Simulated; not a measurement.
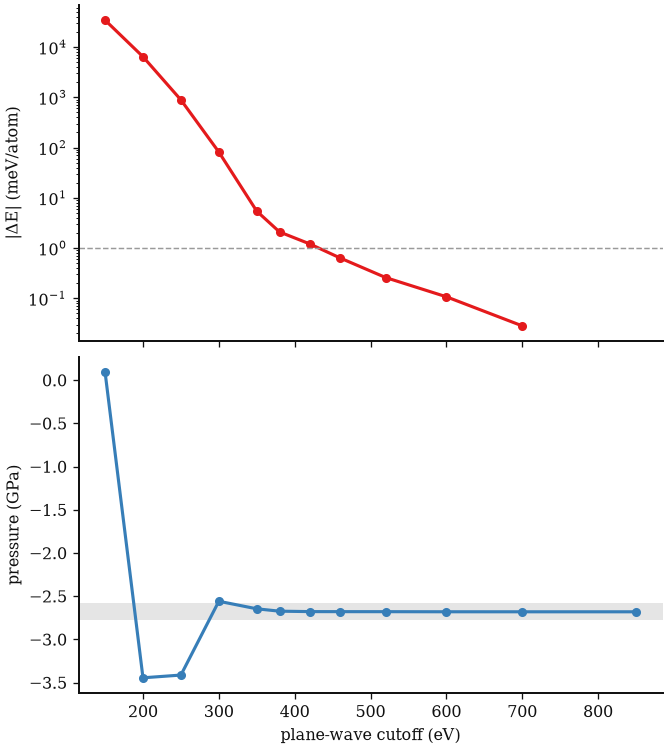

Scan of the plane-wave cutoff (density cutoff scaled with it).
System: InGaAs$_{2}$ (R3m, 4 atoms in the cell).
Method: DFT PBEsol, scalar-relativistic, plane waves, PAW; 12×12×12 k-mesh, Gaussian smearing of 0.1 eV.
ΔE is the free energy less its value at the largest setting, 850 eV.
Dashed lines or grey bands mark the tolerance: 1 meV/atom and 0.1 GPa.
The pressure holds the program's Pulay correction for the finite basis; without it, low cutoffs would be much further off.
Values: 150 eV, 200 eV, 250 eV, 300 eV, 350 eV, 380 eV, 420 eV, 460 eV, 520 eV, 600 eV, 700 eV and 850 eV.

### From which setting is the free energy converged to 1 meV/atom?

The free energy is within 1 meV/atom of the largest setting's value from 460 eV on. It is off by 34000 meV/atom at 150 eV, 81 meV/atom at 300 eV and 1.2 meV/atom at 420 eV (always above it). The smaller bases give higher energies, which fall towards the limit as the basis grows.

### And the pressure, to 0.1 GPa?

The pressure is within 0.1 GPa of the largest setting's value from 350 eV on. It is 0.1 GPa at 150 eV, −3.4 GPa at 250 eV, −2.6 GPa at 300 eV and −2.7 GPa at 850 eV.

Cost: 12 timed runs behind this (PBEsol single point; inputs of 4 atoms) took 17 s to 4.5 min of wall time each (median 60 s), on one thread of Arm Neoverse V2 or virtual AMD Turin (Zen 5). Launch command: `dft run input.yaml --threads 1 --pin off --max-ram 2560MiB --backend cpu --events-out ev --progress --plain --runs-dir out`. The hosts were shared, and the program was a development build.
